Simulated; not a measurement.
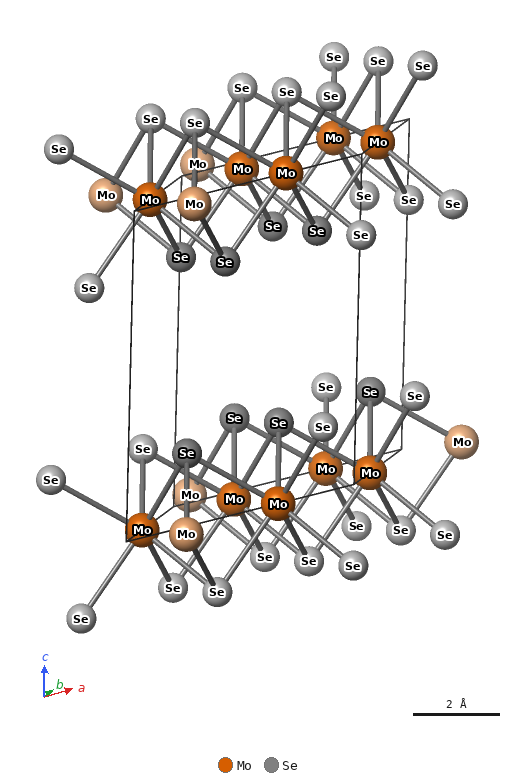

**Figure 1.** The structure as given in the input (ball-and-stick view of the cell of the calculation, seen slightly off an axis; neighbours outside the cell are drawn fainter). Near neighbours in the crystal (not all of them lie inside the picture): Mo has 6 Se at 2.54 Å; Se has 3 Mo at 2.54 Å.

## Single-point calculation of MoSe2

System: MoSe2 (R3m, 9 atoms in the cell).
Method: DFT, PBE, plane waves, PAW, no spin polarisation.

The structure derives from a Materials Project entry. The run did not end well.

The input
```yaml
crystal:
  lattice:
    - [4.9814417625, -2.8760367425, 0.0]
    - [0.0, -5.752073485, 0.0]
    - [1.6604805875, -0.9586789142, -7.4957535077]
  atoms:
    - { symbol: Mo, position: [0.3334459845, 0.6666666667, 0.9996620466] }
    - { symbol: Mo, position: [0.0001126511, 0.3333333333, 0.9996620466] }
    - { symbol: Mo, position: [0.6667793178, 0.0, 0.9996620466] }
    - { symbol: Se, position: [0.0743140539, 0.6666666667, 0.7770578384] }
    - { symbol: Se, position: [0.7409807205, 0.3333333333, 0.7770578384] }
    - { symbol: Se, position: [0.4076473872, 1.0, 0.7770578384] }
    - { symbol: Se, position: [0.9259069617, 0.6666666667, 0.222279115] }
    - { symbol: Se, position: [0.5925736283, 0.3333333333, 0.222279115] }
    - { symbol: Se, position: [0.259240295, 0.0, 0.222279115] }
basis:
  ecutwfc: 420
kpoints:
  mp_grid: { grid: [6, 6, 4] }
hamiltonian:
  xc: pbe
scf:
  occupations: { method: gaussian, width: 0.02 }
  max_iter: 5
output:
  forces: true
  eigenvalues: true
  stress: true
```

Run on 2 threads of AMD EPYC (Zen 3), 32 GiB of memory available, shared host.

Command:
```bash
dft run input.yaml --threads 2 --pin off --max-ram 5120MiB --backend cpu --events-out ev --progress --plain --runs-dir out
```

What the program printed
```
Engine: dft, x86_64-unknown-linux-gnu
Pseudopotentials: kind: paw
Pseudopotential: Mo, paw, valence charge 14, recommended cutoff 420 eV (normal), Mo.paw
Pseudopotential: Se, paw, valence charge 16, recommended cutoff 420 eV (normal), Se.paw
Functional definition: PBE
  parameter kappa = 0.804
  parameter beta = 0.06672455060314922
  exchange = pbe_x(kappa = kappa, mu = beta*pi^2/3)
  correlation = pbe_c(beta = beta)
Crystal: 9 atoms, lattice volume = 214.780 Å³
Basis set: ecut = 420 eV, 4189 PW (Γ), exchange–correlation on 80×80×108 points (8 copies of the dense FFT grid, shifted against one another)
Bands: 83, of which v1, the nominal top of the filled ones, is band 69 counted from 1 (68 counted from 0)
Symmetry: 6 space group operations
Space group: R3m (ITA 160), of the structure as read, at distance tolerance 6.0e-5 Å
k-points: 47 of 144 (time reversal used)
Non-local potential: Mo, projectors of the file, l = 0: 3, l = 1: 2, l = 2: 2, l = 3: 1
Non-local potential: Se, projectors of the file, l = 0: 2, l = 1: 2, l = 2: 3, l = 3: 1
PAW form: soft (Blöchl's): semilocal exchange-correlation on the pseudo side does not see the compensation charge
PAW one-centre angular grid: Mo, 590 points (default); XC on 64 Gauss nodes
PAW one-centre angular grid: Se, 590 points (default); XC on 64 Gauss nodes
Initial density: superposition of atomic densities (neutral atoms: chi_scale 0, normalization atom), corrected by the library's trained network
Initial wavefunctions: pseudopotential atomic-orbital guess
Functional: x = pbe(κ = 0.804, μ = 0.2195149727645171), c = pbe(β = 0.06672455060314922)
SCF iter   1: F=—  HF=-47688.676985 eV  |F-HF|=—  |Δ(HF+E_count)|=         —  Δρ=4.51e-3  dr2=1.94e-2  ethr=1.77e-3  ⟨swp⟩=6.7  Hψ=14033  notcnv=0  defer=18
preconditioner: auto → Resta (q_TF=auto, 2.534 Å⁻¹)  ε∞=6.2  [insulator: Δε(μ)=1.427 eV  Ē_g=8.131 eV  σ=0.020 eV  W_gap=1.00  n_scr=56 (ndim 8)  ℏωp=18.6 eV  f_vac=0.197  D(μ)=0.00/eV (n_scr^D=0)  ε∞_Penn≈6.2]
SCF iter   2: F=—  HF=-47688.689988 eV  |F-HF|=—  |Δ(HF+E_count)|=   1.30e-2  Δρ=2.63e-3  dr2=6.31e-3  ethr=1.40e-5  ⟨swp⟩=2.0  Hψ=6194  notcnv=0  defer=291
SCF iter   3: F=—  HF=-47688.696961 eV  |F-HF|=—  |Δ(HF+E_count)|=   6.97e-3  Δρ=9.59e-4  dr2=5.49e-3  ethr=4.57e-6  ⟨swp⟩=5.1  Hψ=21862  notcnv=0
automatic band count: iteration 3 solves 80 bands in place of 83: the levels show a gap, and the empty bands left out lie too high to hold charge; the band table lists the bands solved (type scf.n_extra_bands for more)
SCF iter   4: F=—  HF=-47688.696391 eV  |F-HF|=—  |Δ(HF+E_count)|=   5.70e-4  Δρ=2.12e-4  dr2=1.42e-4  ethr=3.98e-6  ⟨swp⟩=4.0  Hψ=17780  notcnv=0
SCF iter   5: F=—  HF=-47688.696418 eV  |F-HF|=—  |Δ(HF+E_count)|=   2.66e-5  Δρ=6.78e-5  dr2=3.33e-5  ethr=1.03e-7  ⟨swp⟩=8.4  Hψ=22786  notcnv=0
```

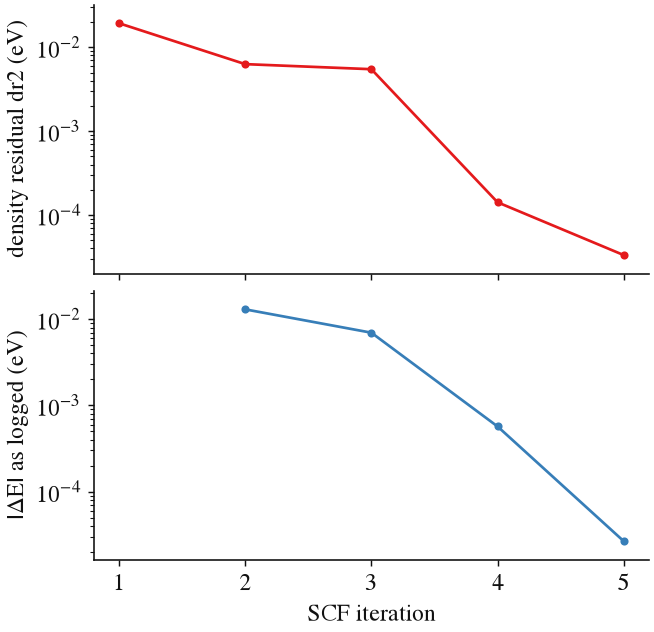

**Figure 2.** Convergence of the self-consistent field: density residual dr2 and size of the energy change against the SCF iteration. The residual is still falling at the last step (down to 3 × 10⁻⁵), so the run was stopped before it got there.

```
automatic band count: iteration 5 solves 83 bands in place of 80: the SCF can't look for a level among the bands left out, or has no iteration left to take one in, so it keeps every band
Error: did not converge after 5 iterations: dr2 = 3.33e-5 (threshold 1.00e-7), under the density mixer `msr1`, which `scf.mixing.algorithm: auto` chose by the deck's other keys (type `scf.mixing.algorithm: msr1` to keep it); raise `scf.max_iter`, which need not help a stalled SCF, or adjust the mixing (`scf.mixing`) or, under a smearing, its width (`scf.occupations.width`, in either direction: another width is another result); this SCF holds its density and magnetisation to the symmetry operations that it keeps, and cannot end on a state that breaks one of them: if the state sought breaks one, re-run with `crystal.symmetry.detect: false`, without `crystal.symmetry.time_reversal: true`, on a non-collinear deck whose state breaks time reversal, with `crystal.symmetry.time_reversal: false` beside it (there exact exchange or a DFT+U term alone can polarise the run; a magnetic state wants starting moments), where the deck allows it (that run may end on another state, and need not converge either); this run sums exchange and correlation on more points than the dense box has (`basis.xc_grid`), where a deck that converges on the dense box may not converge: try another level (where the key is left out runs that use forces, runs that use the stress, dielectric runs by a finite field, finite-displacement phonons, runs of phonons.displacement_patterns under a GGA or a meta-GGA, phonons by method: dfpt, dielectric runs by the response, runs on support functions, runs on PAW files under a meta-GGA or a hybrid on one, runs at kind: all_electron or under a hybrid on a GGA, runs under a text's formulas of a gradient, and runs on PAW files that evaluate rPW86 or Becke's exchange or LYP's correlation can take a finer level, which can go by the root key accuracy; a number is taken as typed), or, where it is served, `1`, the dense box, on which forces and the stress change with where the atoms sit on the grid; a lower level also moves a field's Born charges, by the response (dielectric, § Limitations, in the input reference) or by a finite field; under a meta-GGA, try another mixer (`scf.mixing.algorithm: anderson` or `broyden`); mind that the stability of the state on which such a run converges can go unchecked at the default of `scf.lower_state_search`; see `basis.xc_grid`, Limitations — the other mixer that `auto` picks from is left to try (`scf.mixing.algorithm: broyden`); it can need more iterations, either can converge an SCF that the other leaves open, and the two can end on different states; the input reference at `scf.mixing.algorithm` says more, and from which start to try it
```

Outcome

```json
{"quantity": "outcome", "value": "not converged"}
{"quantity": "space group (tolerance 0.01 Å)", "value": "R3m (160)"}
{"quantity": "wall time", "value": "30 s (CPU time 59 s)"}
{"quantity": "peak memory", "value": "0.89 GiB"}
```

What went wrong

This input holds a deliberate fault: too few SCF iterations. The cap is below what the field needs. The run did not converge: “did not converge after 5 iterations: dr2 = 3.33e-5 (threshold 1.00e-7), under the density mixer `msr1`, which `scf.mixing.algorithm: auto` chose by the deck's other keys (type `scf.mixing.algorithm: msr1` to keep it) …” Its last values are not results.
